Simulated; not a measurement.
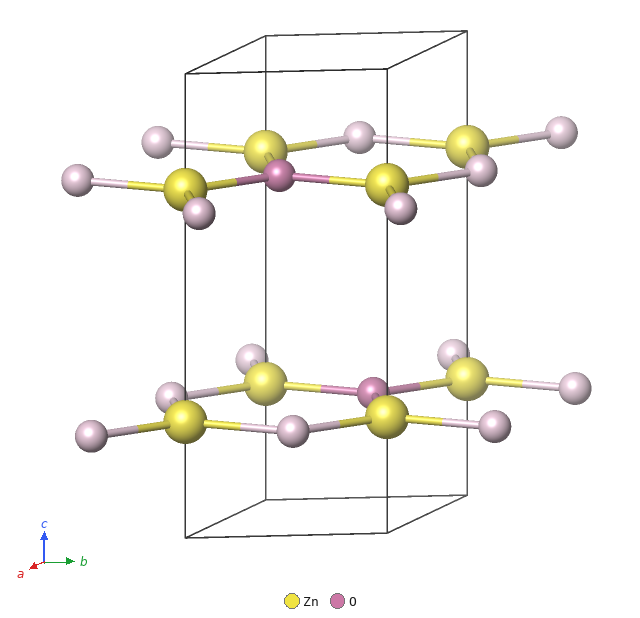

Crystal structure, ball-and-stick style, seen slightly off an axis. Lines trace the edges of the conventional unit cell. Atoms just outside the outline that bond to atoms inside are added, in fainter colours. Cell: a = 3.28 Å, b = 3.28 Å, c = 7.65 Å, α = 90.00°, β = 90.00°, γ = 120.00°.

Origin of the cell: a structure listed in the Materials Project. Earlier steps of the study, as a rule a relaxation of our own, may have changed the cell and positions, so they can lie some per cent off the listed ones. It was run through an electronic-structure code as a DFT input.

**Describe the crystal.**

The compound is ZnO. It belongs to space group P6_3/mmc (No. 194) and has a primitive hexagonal lattice. There are 4 atoms in the cell: 2 Zn, 2 O. Zn bonds to three O in a trigonal planar arrangement at about 1.9 Å. O is coordinated by three Zn in a trigonal planar arrangement at about 1.9 Å. The contacts within bonding distance build ZnO layers parallel to (001).

Results below were computed with an electronic-structure code, DFT PBE, scalar-relativistic, plane waves, PAW; the settings were wavefunction cutoff 420 eV, a 12×12×4 k-point grid, Gaussian smearing of 0.02 eV, no spin polarisation.

**What is the electronic character?**

A semiconductor at this level, with a gap of 0.92 eV, direct.

**What are the atomic charges by Bader's partition?**

Zn +1.20 e; O -1.20 e.

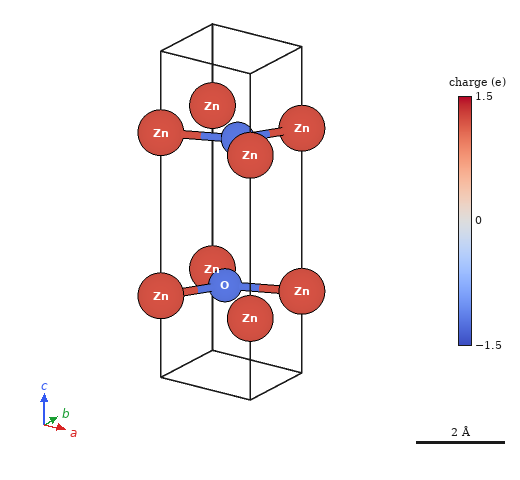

The atoms coloured by those charges. The run's cell of 4 atoms is drawn.

**Are forces and stress small enough to call this relaxed?**

Yes. All forces vanish to within 0.01 eV/Å. The pressure is 0.0 GPa, close to zero.

Run time: a run of the PBE single point behind this (4 atoms in its input) took 2.4 min of wall time on one thread of Intel Xeon at 2.5 GHz (Skylake/Cascade Lake), with a peak memory of 0.45 GiB. Launch command: `dft run input.yaml --threads 1 --pin off --max-ram 2560MiB --backend cpu --events-out ev --progress --plain --runs-dir out`. The host was shared, and the program was a development build.
